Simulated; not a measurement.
# HfPbO3: what the fields show

Input file:

```
crystal:
  lattice:
    - [4.155481, 0.0, 0.0]
    - [0.0, 4.155481, 0.0]
    - [0.0, 0.0, 4.155481]
  atoms:
    - { symbol: Pb, position: [0.0, 0.0, 0.0] }
    - { symbol: Hf, position: [0.5, 0.5, 0.5] }
    - { symbol: O, position: [0.5, 0.5, 0.0] }
    - { symbol: O, position: [0.5, 0.0, 0.5] }
    - { symbol: O, position: [0.0, 0.5, 0.5] }
hamiltonian:
  xc: pbe
  pseudopotentials: { kind: paw }
kpoints:
  mp_grid: { grid: [7, 7, 7] }
scf:
  occupations: { method: gaussian, width: 0.02 }
output:
  forces: true
  stress: true
  eigenvalues: true
  write_density: true
  write_potential: true
  elf: true
  volumetric_format: npy
```

Run with:

```sh
dft run input.yaml --threads 2 --pin off --max-ram 5632MiB --backend cpu --events-out ev --progress --plain --runs-dir out
```

Below, planes, directions and counts refer to the conventional cell (a = 4.16 Å, b = 4.16 Å, c = 4.16 Å, α = 90.00°, β = 90.00°, γ = 90.00°).

Space group Pm-3m; a structure from a database of computed crystals, not necessarily the ambient phase.

Computed with Kohn-Sham DFT of a periodic cell, PBE, built-in PAW.

In a PAW calculation such maps are meaningful between the atoms, not at the nuclei.

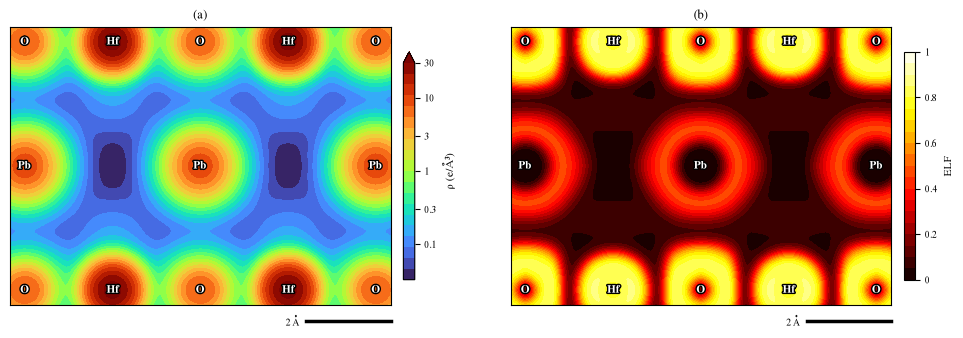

Figure 1. (a) valence pseudo-density; (b) ELF on the (11̄0) plane of the conventional cell.

Interpret the plot.

Atoms in the plane: Pb, Hf and O.
Hf–O (2.08 Å): ρ at the midpoint is about 0.77 e/Å³; the ELF peaks at about 0.85 in the valence shell of O, 0.6 Å from its nucleus, and drops to about 0.15 between the two atoms; no localised pair shows between them.
Pb–O (2.94 Å): ρ at the midpoint is about 0.14 e/Å³; the ELF is about 0.10 at the midpoint (no shared electron pair shows on this line).
Between the atoms the lowest density in this plane is 0.03 e/Å³.
The features right at Hf lie inside the PAW spheres, where the map follows smoothed inner orbitals and isn't to be read closely.

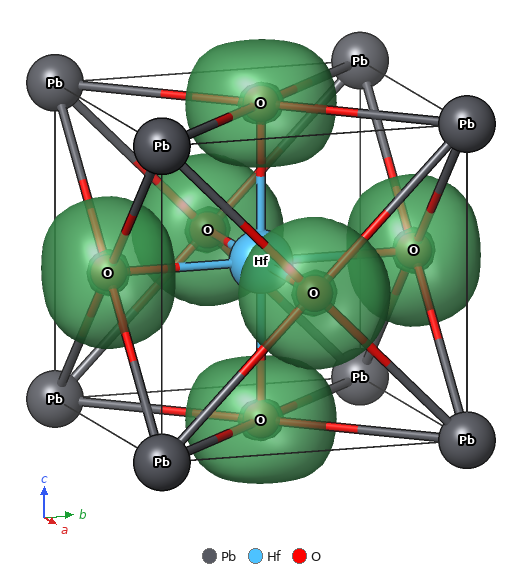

Figure 2. Isosurface of the electron localisation function at 0.6 (green), seen slightly off an axis. Only the valence region is drawn (cores and ρ < 0.01 e/Å³ removed). Sticks mark near contacts.

Describe the localisation domains.

The ELF exceeds this value in three regions wrapped around O (the valence shell of each), counted in one cell of 5 atoms. Any copies at cell faces, edges or corners count once.

Does the calculation make it a metal, or give it a gap?

It is gapped, with a Kohn–Sham gap of 2.7 eV on the k-point mesh, an upper bound to the gap of this method.

The PBE single point behind this (5 atoms in its input) took 2.5 s (wall time) on 2 threads of Arm Neoverse V1, with a peak memory of 0.38 GiB. The host was shared with other jobs. The program was a development build.
